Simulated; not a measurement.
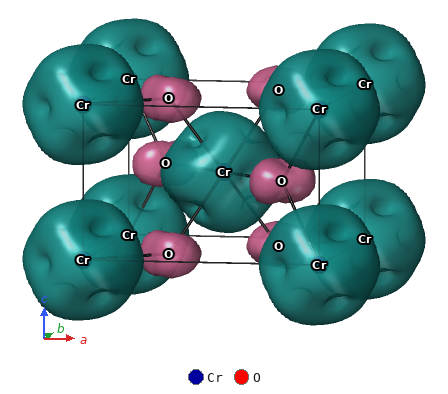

*CrO2. Isosurfaces of the spin density at +0.05 (teal) and −0.05 e/Å³ (pink), seen slightly off an axis. Sticks mark near contacts.*

Space group P4₂/mnm; changed on purpose from its base cell (volume × 1.06, shape and atoms relaxed); computed pressure about −11 GPa in this cell; spin-polarised.

Theory: DFT PBE, scalar-relativistic, plane waves, PAW.

The density is the valence pseudo-density of a PAW calculation; it isn't the true density close to the nuclei.

Where is the spin, and how is it ordered?

The largest spin moments sit on Cr: +1.8 μB (×2) in one cell of 6 atoms, with smaller moments on other sites: O (up to −0.09 μB): parallel main moments (a ferromagnetic arrangement) in this solution. The cell of the calculation (6 atoms) carries 4.0 μB of net spin moment.

Cost: a run of the PBE fixed-volume relaxation behind this (6 atoms in its input) took 1.7 min of wall time on one thread of Intel Xeon Platinum 8488C (Sapphire Rapids). The host was shared, so the time is rough. The program was a development build.
